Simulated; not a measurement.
Li5Ga4. A set of calculations on one system.

Space group P-3m1. The cell comes from a database of computed structures, not from a measurement.

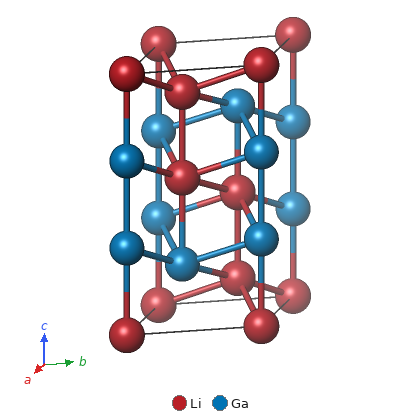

The conventional cell.

Input

```
crystal:
  lattice:
    - [4.3140488858, 0.0, 0.0]
    - [-2.1570244429, 3.7360759283, 0.0]
    - [0.0, 0.0, 8.21942296]
  atoms:
    - { symbol: Li, position: [0.33333333, 0.66666667, 0.11853441] }
    - { symbol: Li, position: [0.66666667, 0.33333333, 0.88146559] }
    - { symbol: Li, position: [0.33333333, 0.66666667, 0.44686522] }
    - { symbol: Li, position: [0.66666667, 0.33333333, 0.55313478] }
    - { symbol: Li, position: [0.0, 0.0, 0.0] }
    - { symbol: Ga, position: [0.33333333, 0.66666667, 0.77808283] }
    - { symbol: Ga, position: [0.66666667, 0.33333333, 0.22191717] }
    - { symbol: Ga, position: [0.0, 0.0, 0.33339832] }
    - { symbol: Ga, position: [0.0, 0.0, 0.66660168] }
basis:
  ecutwfc: 500
  fft_grid_basis: typed
kpoints:
  mp_grid: { grid: [9, 9, 4] }
hamiltonian:
  xc: r2scan
  pseudopotentials: { kind: paw }
scf:
  occupations: { method: gaussian, width: 0.05 }
output:
  forces: true
  stress: true
  eigenvalues: true
  bader: true
  write_density: true
  volumetric_format: npy
  elf: true
```

Launched as:

```sh
dft run input.yaml --threads 2 --pin off --max-ram 4096MiB --backend cpu --events-out ev --progress --plain --runs-dir out
```

The picture shows the conventional cell (a = 4.31 Å, b = 4.31 Å, c = 8.22 Å, α = 90.00°, β = 90.00°, γ = 120.00°).

Computed with DFT r2SCAN, scalar-relativistic, plane waves, PAW.

Core electrons are frozen (PAW), so the maps are meaningful between the atoms, not at the nuclei.

## 1. Bonding charge

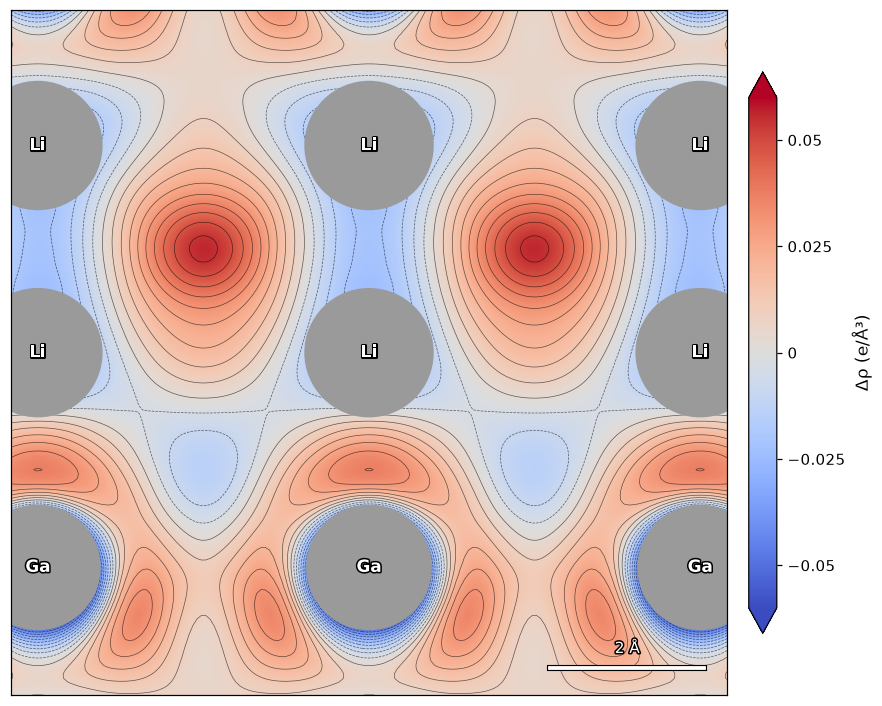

Density of the crystal less the sum of free-atom densities: a map on the (010) plane of the conventional cell, with grey discs over the atomic cores. Cores are masked to 0.8 Å (Li) and 0.8 Å (Ga).

Where does charge go when the atoms form this crystal?

Answer. Ga–Li (2.63 Å): Δρ is +0.009 e/Å³ at the midpoint. Li–Li (2.64 Å): Δρ is −0.018 e/Å³ at the midpoint. Ga–Ga (2.65 Å): Δρ is +0.06 e/Å³ at the midpoint (this contact isn't in the plane drawn). Over the whole cell, outside the masked cores, the largest gain, 0.06 e/Å³, lies 1.3 Å from a gallium nucleus, and the largest loss lies at the edge of the masked core of Ga. In all about 0.13 e an atom is rearranged against the free atoms. Bader charges: Li +0.85 and Ga −1.27 to −0.84 e. Among metals such charges hang on how the charge between the atoms is shared out.

## 2. States by energy

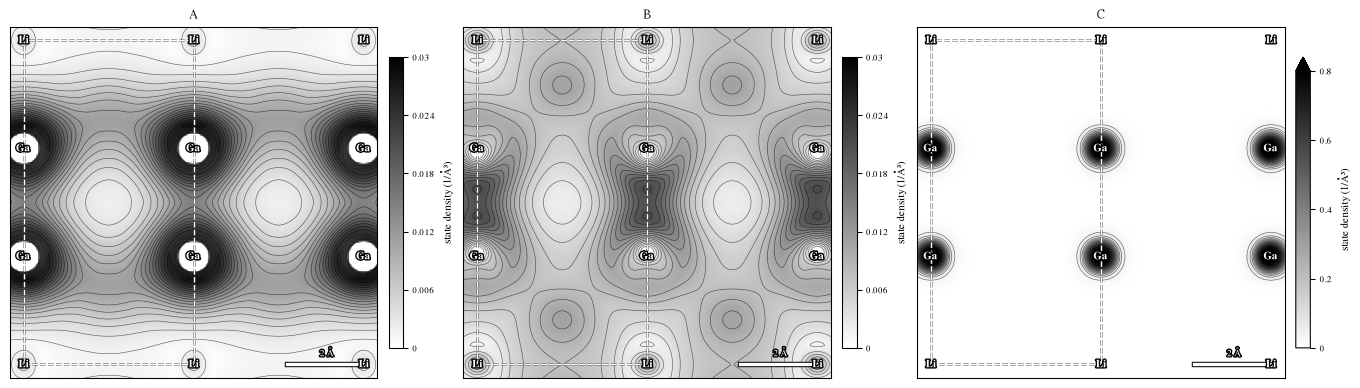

Li5Ga4: densities of the states in three energy windows, on the (010) plane of the conventional cell.

Match the panels to the energy ranges (zero at the Fermi level): −15.4 to −14.9 eV, −10.1 to −6.7 eV and 0.0 to +1.2 eV.

Answer. Panel A: −10.1 to −6.7 eV, the lower third of the occupied valence band, mainly Ga 4s (60 %), Ga 4p (25 %) and Li 2s (15 %).
Panel B: 0.0 to +1.2 eV, the empty states just over the Fermi level, mainly Ga 4p (80 %) and Ga 4s (10 %).
Panel C: −15.4 to −14.9 eV, a separate group of bands (semicore or deep states), mainly Ga 3d (over 95 %).
The characters are Löwdin shares on a minimal set of atomic orbitals. At the bottom of an sp band the diffuse p orbitals of such a set take a share of s-like charge between the atoms, so the p share there is overstated.

## 3. Moving an atom

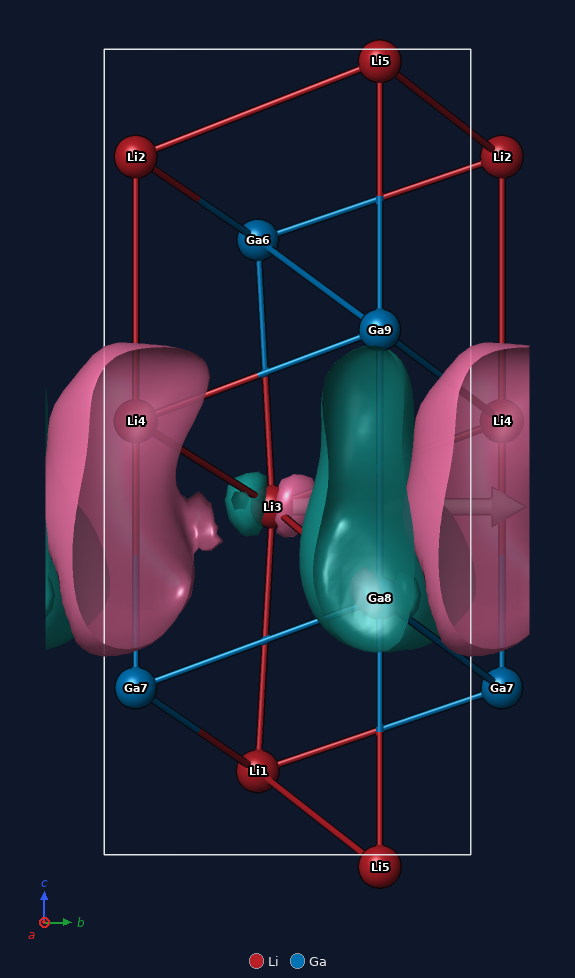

Li3 was moved by 0.15 Å along [1 2 0] in the axes of the cell drawn (arrow, not to scale). Change of the density less the rigid motion of the neutral atom's own density: teal surfaces at +0.002 and pink ones at −0.002 e/Å³, in the cell of the calculation (origin moved) seen along the a axis.

How do the electrons respond beyond following the atom?

Answer. About 0.05 e is rearranged in the cell. Outside the cores the largest gain, 0.006 e/Å³, lies 1.1 Å from a gallium nucleus and 1.6 Å from a lithium one, and the largest loss, 0.009 e/Å³, lies 1.0 Å from a gallium nucleus.

How much does the computed force on the atom change?

Answer. The force on it changes by 0.39 eV/Å along the move, against it: a stiffness of about 2.6 eV/Å² for this sublattice shift.

## 4. Taking out a sublattice

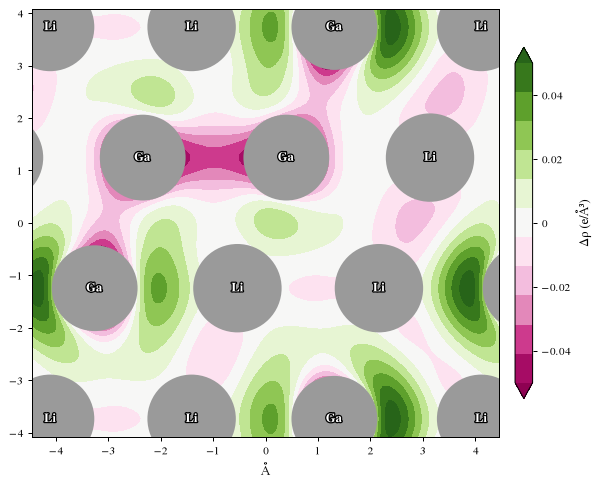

Density of the crystal less the densities of its Li sublattice and of the rest (Ga), each computed alone with the atoms in place (the rest without spin, the Li sublattice without): a map on the (110) plane of the conventional cell, with grey discs over the atomic cores. Cores are masked to 0.8 Å (Li) and 0.8 Å (Ga).

How does charge move when the Li sublattice is put in?

Answer. Over the whole cell, outside the masked cores, the largest gain, 0.05 e/Å³, lies 1.1 Å from a gallium nucleus and 1.7 Å from a lithium one, and the largest loss lies at the edge of the masked core of Ga.
About 0.1 e is rearranged for each Li atom.
By Bader's partition Li carries +0.85 e, so it gives electrons to the rest. Among metals such charges hang on how the charge between the atoms is shared out.

How much energy binds the Li sublattice to the rest, with both frozen?

Answer. E(crystal) − E(Li sublattice) − E(rest) is −1.6 eV for each Li atom (negative: bound). The references are the frozen sublattices, not the elements, so this isn't a formation energy. A moment in a sublattice run without spin would make it less negative.

Run times: 100 s (base cell), 30 s (state densities), 3 min (moved atom), 58 s (the rest) and 3.9 min (sublattice Li), on 2 threads of Arm Neoverse N1, with other jobs on the host.
